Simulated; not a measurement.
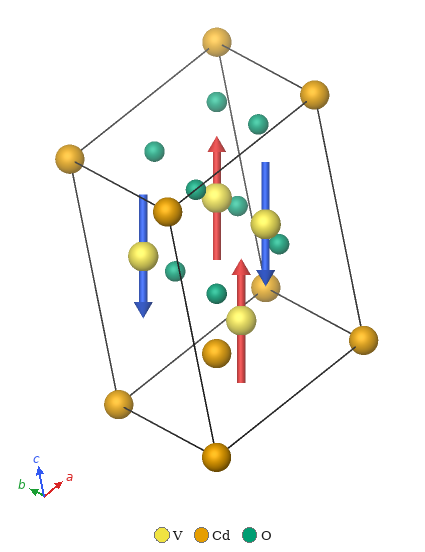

Spheres-only representation of a periodic structure, projected slightly off an axis. Thin lines show the simulation cell, with boundary atoms drawn in all their periodic places. Arrows are the site magnetic moments above 0.25 μB (those induced on non-metal atoms are left out); longer means larger, and red and blue are up and down (without spin-orbit coupling the axis itself is arbitrary).

This is the lowest state found for V₂CdO₄. The calculation used an electronic-structure code, DFT, PAW plane waves, PBE+U, with a basis cut at 420 eV, a 5×5×5 sampling of the Brillouin zone, Fermi-Dirac smearing of 0.1 eV, U_eff = 5.21 eV on V d, collinear spins.

Q: How are the moments ordered?

A: Antiferromagnetic (within this cell). Site moments: 2 V +1.5 μB and 2 V −1.5 μB. The net spin moment of the whole cell is 0.0 μB.

The geometry is that of a structure as deposited in the Crystallography Open Database, scaled to 97.9 % of the listed volume, without relaxation. It was run through an electronic-structure code as a DFT input.

At this level of theory the cell isn't at rest (compressed, at 15 GPa and force components up to 0.7 eV/Å), so its distances can differ from those at equilibrium, the more so the softer the solid, and its magnetic state may change on relaxation.

The run behind this (14 atoms in its input) took 5.2 min on 2 threads (processor not recorded). The program was a development build.
